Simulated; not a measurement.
# W: one change and its effect

System: W (2 atoms in the cell).
Method of run 1: DFT PBEsol, scalar-relativistic, plane waves, PAW, no spin polarisation.

The structure derives from an entry of the Crystallography Open Database. Text and figures count atoms from 1; the logs count them from 0 in places.

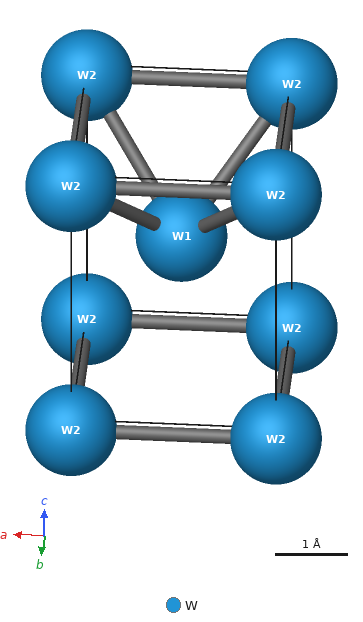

Fig. 1: The input geometry (ball-and-stick view of the cell of the calculation, seen at an oblique angle; atoms are numbered from 1 in the order of the input). An atom can appear more than once, as a periodic image.

**The input, run 1**
```yaml
crystal:
  lattice:
    - [0.0, -2.03, -2.03]
    - [0.0, 2.03, -2.03]
    - [4.06, 0.0, 0.0]
  atoms:
    - { symbol: W, position: [0.5, 0.5, 0.5431034483] }
    - { symbol: W, position: [0.0, 0.0, -0.0431034483] }
basis:
  ecutwfc: 420
kpoints:
  mp_grid: { grid: [16, 16, 12] }
hamiltonian:
  xc: pbesol
scf:
  occupations: { method: gaussian, width: 0.15 }
output:
  forces: true
  stress: true
  eigenvalues: true
```

Command:
```bash
dft run input.yaml --threads 2 --pin off --max-ram 5120MiB --backend cpu --events-out ev --progress --plain --runs-dir out
```

Hardware: 2 threads of Arm Neoverse V2, 24 GiB of memory available, shared host.

**Output, shortened to warnings, some set-up lines, iterations and results (run 1)**
```
Basis set: ecut = 420 eV, 673 PW (Γ), exchange–correlation on 40×40×60 points (8 copies of the dense FFT grid, shifted against one another)
Symmetry: 16 space group operations
k-points: 315 of 3072
Initial density: superposition of atomic densities (neutral atoms: chi_scale 0, normalization atom), corrected by the library's trained network
[...]
SCF iter   1: F=—  HF=-20511.464431 eV  |F-HF|=—  |Δ(HF+E_count)|=         —  Δρ=8.48e-3  dr2=1.17e-2  ethr=1.77e-3  ⟨swp⟩=5.0  Hψ=24210  notcnv=0
SCF iter   2: F=—  HF=-20511.463330 eV  |F-HF|=—  |Δ(HF+E_count)|=   1.10e-3  Δρ=5.07e-3  dr2=4.57e-3  ethr=4.17e-5  ⟨swp⟩=1.6  Hψ=8758  notcnv=0
SCF iter   3: F=—  HF=-20511.462402 eV  |F-HF|=—  |Δ(HF+E_count)|=   9.28e-4  Δρ=3.43e-4  dr2=2.62e-5  ethr=1.63e-5  ⟨swp⟩=2.2  Hψ=7783  notcnv=0
SCF iter   4: F=—  HF=-20511.462369 eV  |F-HF|=—  |Δ(HF+E_count)|=   3.32e-5  Δρ=1.83e-4  dr2=3.48e-5  ethr=9.35e-8  ⟨swp⟩=2.0  Hψ=9961  notcnv=0
SCF iter   5: F=—  HF=-20511.462360 eV  |F-HF|=—  |Δ(HF+E_count)|=   9.14e-6  Δρ=5.22e-5  dr2=1.90e-6  ethr=9.35e-8  ⟨swp⟩=2.1  Hψ=8224  notcnv=0
SCF iter   6: F=-20511.462359 eV  HF=-20511.462359 eV  |F-HF|=5.84e-9  |Δ(HF+E_count)|=   5.93e-7  Δρ=1.01e-5  dr2=1.42e-8  ethr=3.57e-10  ⟨swp⟩=3.4  Hψ=23366  notcnv=0
SCF 1 converged in 6 iterations: F = -20511.462359 eV  dr2 = 1.42e-8
SCF converged after 6 iterations
Free energy (F): -20511.462359 eV
Harris-Foulkes:  -20511.462359 eV  (|F-HF|=5.84e-9)
Internal energy: -20511.441010 eV  (E = F + TS)
E sigma→0 (E₀):  -20511.451684 eV
Entropy (-TS):   -0.021349 eV (-10.675 meV/atom)
Fermi energy:    20.660603 eV
--- Per-component energies (eV) ---
  E_band       = -201.322046
  E_kinetic    = 900.329547
  E_local      = -1369.922793  (includes V_loc(G=0)·N_el)
  E_nonlocal   = 8.285237
  E_hartree    = 495.320304
  E_xc         = -529.456901
  E_vxc        = -476.026589  (∫ρ·V_xc dr)
  E_paw        = -16872.554282  (= ΣΔE_a)
  E_vpaw       = -254.624373  (= ΣTr[D̂ρ^β])
  E_aug_tail   = -0.000120  (compensation charges beyond the density's cutoff)
  E_ewald      = -3143.885587
  E_core_change = 0.443584  (= ΣΔE_core)
  E_smearing   = -0.021349  (= −TS)
  E_closure    = 0.000000  (closes the sum)
  Σ components = -20511.462359   (vs F -20511.462359, Δ=0.00e0)
--- Forces (eV/Å), atoms counted from 1 ---
  atom   1  W     -3.09615416     0.00000000     0.00000000
  atom   2  W      3.09615416    -0.00000000     0.00000000
  max |Σ_I F_I| component: 4.44e-16 eV/Å
--- Stress (GPa, compression-positive) ---
      -17.268523      -0.000000       0.000000
       -0.000000       9.659550       0.000000
        0.000000       0.000000       9.659550
  P = ⅓ Tr σ = 0.6835 GPa (6.835 kbar)
```

For run 2 the input was changed thus:
```diff
+  hubbard: { sites: [{ species: W, l: d, u_eff: 2.0 }], double_counting: fll }
```

Predict how the results change.

The total energies belong to different models, so their difference says nothing on which is more stable or more accurate. The pressure goes from 0.68 to 1.00 GPa. The SCF takes 7 iterations against 6. On the same kind of shared host run 2 took about 1.8 times as long. The two runs start from different initial densities, which also moves the count.

**Output, shortened to warnings, some set-up lines, iterations and results (run 2)**
```
Basis set: ecut = 420 eV, 673 PW (Γ), exchange–correlation on 40×40×60 points (8 copies of the dense FFT grid, shifted against one another)
Symmetry: 16 space group operations
k-points: 315 of 3072
Initial density: superposition of atomic densities (chi_scale 0.1, normalization cell)
[...]
SCF iter   1: F=—  HF=-20506.806439 eV  |F-HF|=—  |Δ(HF+E_count)|=         —  Δρ=6.16e-2  dr2=1.58e0  ethr=3.10e-3  ⟨swp⟩=5.0  Hψ=23455  notcnv=0
SCF iter   2: F=—  HF=-20506.623634 eV  |F-HF|=—  |Δ(HF+E_count)|=   1.83e-1  Δρ=3.63e-2  dr2=5.66e-1  ethr=3.10e-3  ⟨swp⟩=2.2  Hψ=9799  notcnv=0  defer=26
SCF iter   3: F=—  HF=-20506.540312 eV  |F-HF|=—  |Δ(HF+E_count)|=   8.33e-2  Δρ=7.27e-3  dr2=5.82e-2  ethr=2.02e-3  ⟨swp⟩=2.6  Hψ=9513  notcnv=0  defer=26
SCF iter   4: F=—  HF=-20506.524372 eV  |F-HF|=—  |Δ(HF+E_count)|=   1.59e-2  Δρ=1.76e-3  dr2=5.01e-4  ethr=2.08e-4  ⟨swp⟩=2.0  Hψ=9082  notcnv=0  defer=26
SCF iter   5: F=—  HF=-20506.524614 eV  |F-HF|=—  |Δ(HF+E_count)|=   2.42e-4  Δρ=3.11e-4  dr2=2.24e-5  ethr=1.79e-6  ⟨swp⟩=2.3  Hψ=9787  notcnv=0  defer=26
SCF iter   6: F=—  HF=-20506.524622 eV  |F-HF|=—  |Δ(HF+E_count)|=   7.88e-6  Δρ=2.79e-5  dr2=1.20e-7  ethr=7.98e-8  ⟨swp⟩=2.0  Hψ=7606  notcnv=0  defer=26
SCF iter   7: F=-20506.524622 eV  HF=-20506.524622 eV  |F-HF|=1.89e-10  |Δ(HF+E_count)|=   1.40e-7  Δρ=4.08e-6  dr2=4.67e-9  ethr=3.57e-10  ⟨swp⟩=6.2  Hψ=25599  notcnv=0
SCF 1 converged in 7 iterations: F = -20506.524622 eV  dr2 = 4.67e-9
SCF converged after 7 iterations
Free energy (F): -20506.524622 eV
Harris-Foulkes:  -20506.524622 eV  (|F-HF|=1.89e-10)
Internal energy: -20506.505390 eV  (E = F + TS)
E sigma→0 (E₀):  -20506.515006 eV
Entropy (-TS):   -0.019232 eV (-9.616 meV/atom)
Fermi energy:    20.641893 eV
--- Per-component energies (eV) ---
  E_band       = -201.475816
  E_kinetic    = 900.416539
  E_local      = -1369.970276  (includes V_loc(G=0)·N_el)
  E_nonlocal   = 8.240693
  E_hartree    = 495.372685
  E_xc         = -529.486136
  E_vxc        = -476.060234  (∫ρ·V_xc dr)
  E_hubbard    = 4.925233  (on-site DFT+U / exact-exchange correction)
  E_vhub       = -0.212739  (the Hubbard potential's part of the band-sum identity)
  E_paw        = -16872.562006  (= ΣΔE_a)
  E_vpaw       = -254.636240  (= ΣTr[D̂ρ^β])
  E_aug_tail   = -0.000120  (compensation charges beyond the density's cutoff)
  E_ewald      = -3143.885587
  E_core_change = 0.443584  (= ΣΔE_core)
  E_smearing   = -0.019232  (= −TS)
  E_closure    = -0.000000  (closes the sum)
  Σ components = -20506.524622   (vs F -20506.524622, Δ=0.00e0)
--- Forces (eV/Å), atoms counted from 1 ---
  atom   1  W     -3.10179014     0.00000000     0.00000000
  atom   2  W      3.10179014    -0.00000000     0.00000000
  max |Σ_I F_I| component: 4.44e-16 eV/Å
--- Stress (GPa, compression-positive) ---
      -17.951651      -0.000000       0.000000
       -0.000000      10.472643       0.000000
        0.000000      -0.000000      10.472643
  P = ⅓ Tr σ = 0.9979 GPa (9.979 kbar)
Occupation matrices written to [file]
```

**The two runs side by side**

| quantity | run 1 | run 2 |
| --- | --- | --- |
| outcome | converged | converged |
| free energy per atom (eV) | −10255.7312 | −10253.2623 |
| energy per atom, smearing taken to zero (eV) | −10255.7258 | −10253.2575 |
| gap on the mesh (eV) | 0.00 | 0.00 |
| pressure (GPa) | 0.68 | 1.00 |
| largest force (eV/Å) | 3.096 | 3.102 |
| SCF iterations | 6 | 7 |
| irreducible k-points | 315 | 315 |
| plane waves at Γ | 673 | 673 |
| wall time (shared host) | 3.7 s | 6.8 s |

For both runs: Spin–orbit coupling is left out, which matters for W.
